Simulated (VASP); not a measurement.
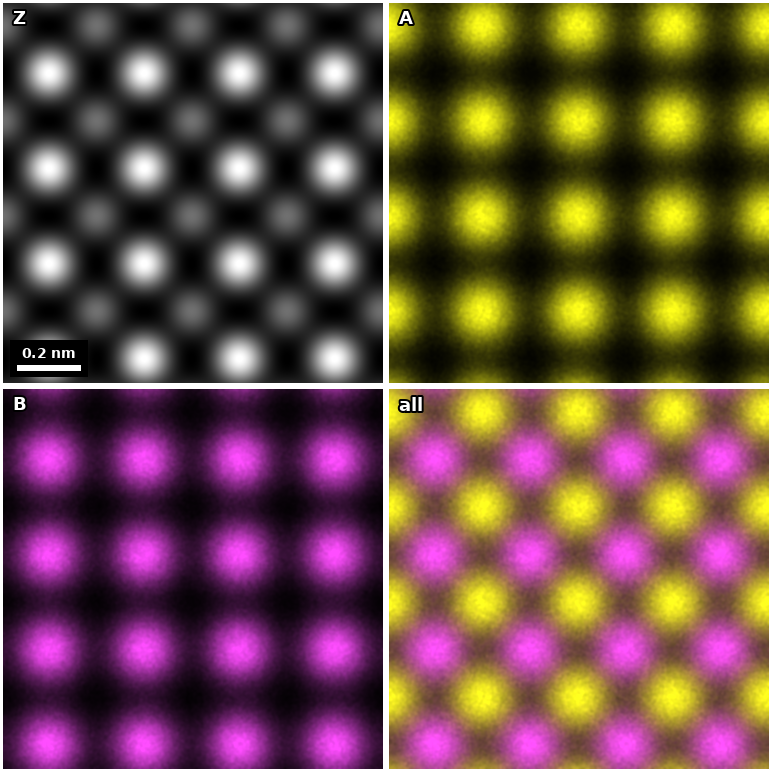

CuPd (Pm-3m, No. 221) along [001]. Panel Z: Simulation: incoherent imaging, intensity Z^1.6 per atom, probe width 1.30 Å, thin sample. The probe carries 25 % of its weight in a tail 2.5 times as wide. The other panels are simulated element maps (the number of atoms of one element along the beam, blurred by 1.7 Å, with counting noise; each on its own scale, no channelling); the last overlays them. Structure: coordinates from a relaxation with VASP Kohn-Sham DFT of a periodic cell, BLYP with D4, VASP PAW PBE potentials, recommended in VASP.

```
CELL_PARAMETERS angstrom
3.00623 0.00000 0.00000
0.00000 3.00623 0.00000
0.00000 0.00000 3.00623
ATOMIC_POSITIONS crystal
Pd 0.00000 0.00000 0.00000
Cu 0.50000 0.50000 0.50000
```

### Which element does each lettered map show?

A: Cu, B: Pd. The projected cell (3.01 × 3.01 Å, 90°) holds 2 columns: 1 of Pd and 1 of Cu. No column is shared by two of the mapped elements.

Time and hardware: the BLYP+D4 cell relaxation behind this (2 atoms in its input) took 26 s (wall time) on one MPI rank of Intel Xeon 6975P-C (Granite Rapids). Command: `mpirun -np 1 vasp_std > vasp.out`. The host was shared with other jobs, which can slow a run.
